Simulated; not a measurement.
The calculation's input:

```
crystal:
  lattice:
    - [-1.38371547, 1.38371547, 1.38371547]
    - [1.38371547, -1.38371547, 1.38371547]
    - [1.38371547, 1.38371547, -1.38371547]
  atoms:
    - { symbol: Ni, position: [0.0, 0.0, 0.0], spin: 0.78 }
basis:
  ecutwfc: 500
kpoints:
  mp_grid: { grid: [22, 22, 22] }
hamiltonian:
  xc: r2scan
scf:
  occupations: { method: gaussian, width: 0.1 }
output:
  forces: true
  stress: true
  eigenvalues: true
  populations: true
  write_density: true
  write_potential: true
  elf: true
  volumetric_format: npy
magnetization:
  spin_polarized: true
relax:
  adjacent_minimum: "off"
  f_tol: 0.005
  max_steps: 80
  cell: { stress_tol: 0.05 }
```

Run with:

```sh
dft run input.yaml --threads 2 --pin off --max-ram 5120MiB --backend cpu --events-out ev --progress --plain --runs-dir out
```

Below, planes, directions and counts refer to the conventional cell (a = 2.77 Å, b = 2.77 Å, c = 2.77 Å, α = 90.00°, β = 90.00°, γ = 90.00°).

Space group Im-3m; a structure from a database of computed crystals, not necessarily the ambient phase; spin-polarised.

Method: DFT r2SCAN, scalar-relativistic, plane waves, PAW.

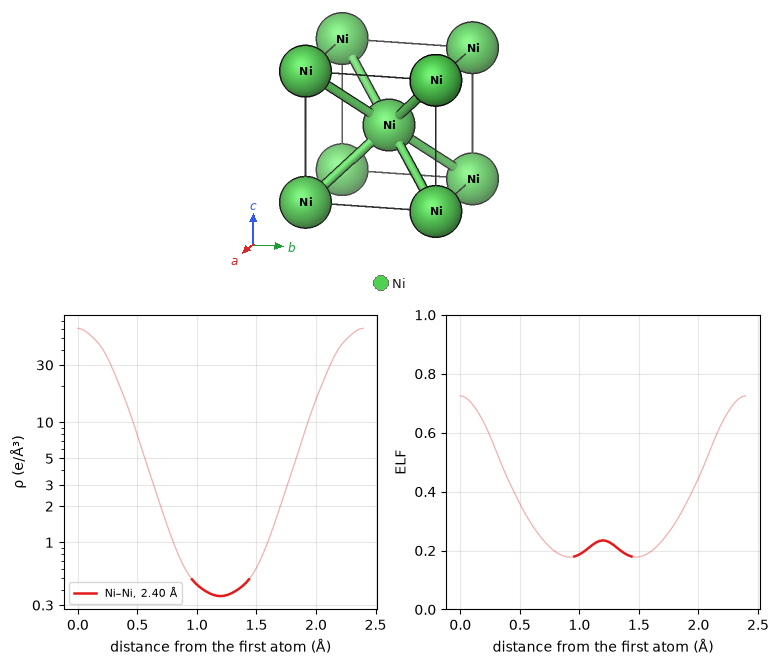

Ni. Valence pseudo-density and electron localisation function along straight lines between neighbouring atoms. Thin, pale parts lie inside the atomic spheres. The structure is drawn too.

Core electrons are frozen (PAW), and the valence fields are smoothed inside the atomic spheres.

### What can be read from the curves?

Ni–Ni (2.40 Å): the density is about 0.36 e/Å³ at the midpoint; the ELF is about 0.25 at the midpoint; no shared electron pair shows on this line.
